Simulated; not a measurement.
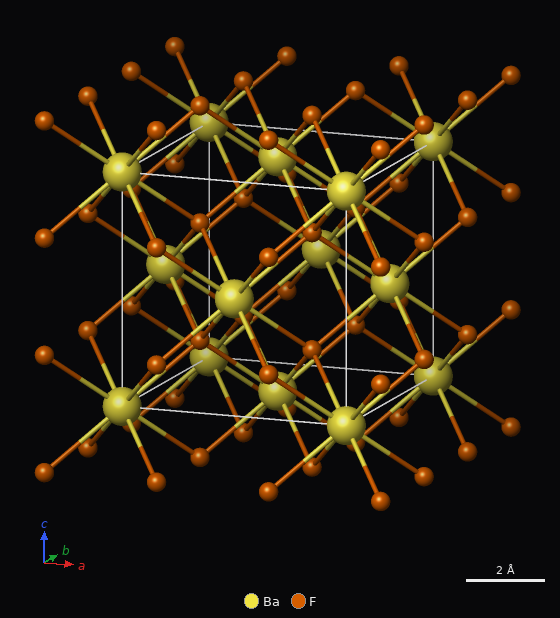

This is a symmetric starting cell of BaF2. A ball-and-stick model of the conventional cell (4 times the calculation's cell), seen slightly off an axis. Lengths and directions refer to the drawn axes.

The calculation used DFT LDA, scalar-relativistic, plane waves, PAW. Set-up: plane-wave cutoff 420 eV; k-point mesh 6 × 6 × 6; occupations gaussian; smearing width 0.02 eV; no spin polarisation.

The variant: All lengths are scaled by +1.4 % (volume +4.4 %), the atoms keeping their fractional coordinates. No relaxation follows. The starting cell wasn't computed here and needn't be at equilibrium, so the pressure needn't be due to the change alone.

Question: What is the effect?

Answer: The pressure is −6.4 GPa (not all of it need come from the change, since the unchanged cell can be under pressure at this level too). All forces vanish by symmetry. Among the bonded contacts that change: Ba–F 2.685 → 2.723 Å. The space group stays Fm-3m (No. 225).

The changed structure in the same view:

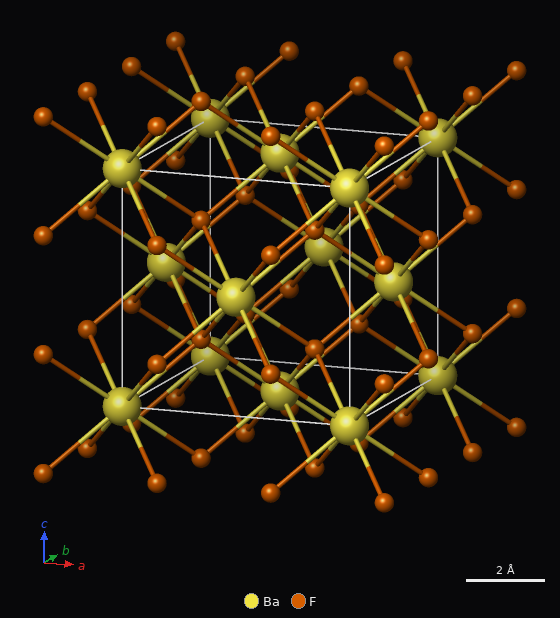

The LDA single point behind this (3 atoms in its input) took 0.97 s of wall time on one thread (processor not recorded). The program was a development build.
